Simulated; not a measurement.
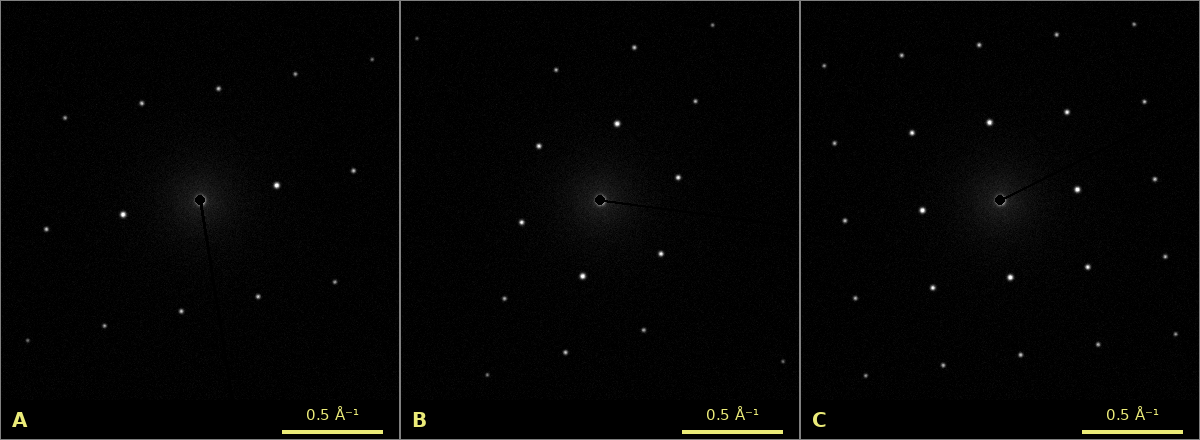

Kinematic zone-axis patterns, calculated for 120 keV electrons with B = 0.5 Å².

All three come from Ge, space group I4_1/amd (No. 141), a = 5.117 Å, c = 2.802 Å. Structure: the end point of a relaxation with DFT PBEsol, scalar-relativistic, plane waves, PAW.

Q: Assign the zone axes [001], [100], [102] to A, B and C.

A: A is [102]: centred rectangular net of 0 2 0 at d = 2.56 Å and 2 1 -1 at d = 1.77 Å, at 69.7°. B is [100]: centred rectangular net of 0 2 0 at d = 2.56 Å and 0 1 1 at d = 2.46 Å, at 61.3°. C is [001]: square net of 2 0 0 at d = 2.56 Å and 0 2 0 at d = 2.56 Å, at 90.0°.

Run time: the PBEsol cell relaxation behind this (2 atoms in its input) took 2.1 min (wall time) on one thread (processor not recorded). The program was a development build.
